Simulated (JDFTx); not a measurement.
Input file:

```
lattice Hexagonal 5.6840275131 9.0173724616
coords-type Lattice
ion Ti     0.6666666667     0.3333333333     0.7500000000 1
ion Ti     0.3333333333     0.6666666667     0.2500000000 1

ion-species pseudo/Ti.upf
elec-cutoff 42 336
elec-ex-corr gga-PBEsol
kpoint-folding 10 10 6
elec-smearing Fermi 0.0018374661
elec-n-bands 18
electronic-SCF nIterations 100 energyDiffThreshold 1e-09
electronic-minimize nIterations 30 energyDiffThreshold 1e-7
forces-output-coords Cartesian

dump-name run.$VAR
dump End Ecomponents EigStats BandEigs Kpoints Forces Stress ElecDensity Dtot KEdensity
```

Run with:

```sh
jdftx -c 1 -i Ti.in -o Ti.out
```

Below, planes, directions and counts refer to the conventional cell (a = 3.01 Å, b = 3.01 Å, c = 4.77 Å, α = 90.00°, β = 90.00°, γ = 120.00°).

Space group P6₃/mmc; computed pressure about −11 GPa in this cell.

Method: Kohn-Sham DFT of a periodic cell, PBEsol, PseudoDojo-SR-PBEsol-0.4.1-standard (JDFTx).

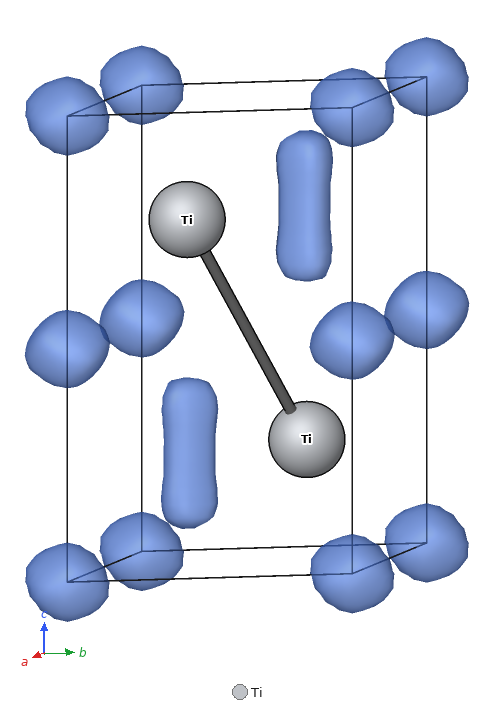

Ti. Isosurface of the ELF at 0.65 (blue), seen slightly off an axis. Core shells and regions of very low density are left out. Sticks mark near contacts.

In a pseudopotential calculation such maps are meaningful between the atoms, not at the nuclei.

> What do the ELF domains correspond to?

The surface consists of four pockets between the atoms, centred on no nucleus (multi-centre or interstitial), counted in one cell of 2 atoms. Any copies at cell faces, edges or corners count once. There are no localised bonds or lone pairs at this value. Profiles from the grid: Ti–Ti (2.95 Å): the ELF is about 0.25 at the midpoint; no shared electron pair shows on this line. Ti–Ti (3.01 Å): the ELF is about 0.30 at the midpoint; no shared electron pair shows on this line.

Time and hardware: a run of the PBEsol equation of state behind this (2 atoms in its input) needed 3.4 min of wall time on one thread of Intel Xeon Platinum 8488C (Sapphire Rapids). The host was shared with other jobs.
